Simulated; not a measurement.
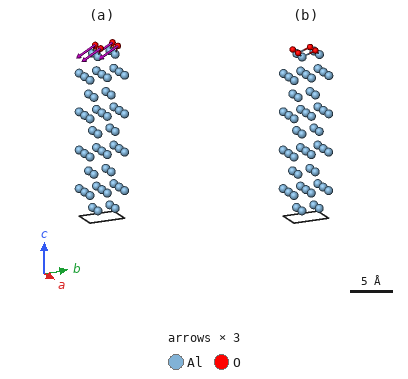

The structure of a slab of composition Al9O (cut from the P6_3/mmc phase) before (left) and after (right) a constrained relaxation, at one scale. The purple arrows give the displacements, 3 times their true length.

Style: ball-and-stick. Shown: the 2 × 2 repeat of the cell, outlined in the plane, without the vacuum, slightly off an axis.

Case: O put at a bridge Al-Al site. The slab is the (0 0 1) face of Al with O on it. 4 atoms are held fixed.

Level of theory: DFT PBEsol, scalar-relativistic, plane waves, PAW. Set-up: plane-wave cutoff 420 eV; k-point mesh 12 × 12 × 1; occupations gaussian; smearing width 0.1 eV; no spin polarisation; dipole correction; atoms relaxed in a fixed cell; force threshold 0.03 eV/Å; at most 70 steps.

Question: Describe what moved and what it gained.

Answer: The atom that moves furthest is the O atom (0.95 Å at 56° to the normal (−c side)). Largest moves by element: O 0.95 Å, Al 0.05 Å. The cell doesn't change. Near-neighbour distances that change, for instance: Al–O 2.743 → 1.791 Å, Al–O 1.871 → 1.791 Å. New near contacts form: Al–O (2.74 → 1.79 Å). Bond angles that change, for instance: Al–O–Al 98.6° → 104.7°, O–Al–O 98.6° → 104.7°. Over 8 geometry steps the energy falls by 1.950 eV per cell of the calculation. Largest force component left free by the constraints: 4.7 eV/Å at the start, 0.015 eV/Å at the end.

Limits of the set-up: the cell has an odd number of electrons but was run without spin polarisation; the periodic images lie only 2.8 Å apart, so the values are limited by the cell's size.

Time and hardware: the PBEsol relaxation behind this (10 atoms in its input) took 2.7 min of wall time on one thread of Intel Xeon 6975P-C (Granite Rapids), with a peak memory of 0.65 GiB. Command: `dft run input.yaml --threads 1 --pin off --max-ram 2560MiB --backend cpu --events-out ev --progress --plain --runs-dir out`. The host was shared, so the time is rough. The program was a development build.
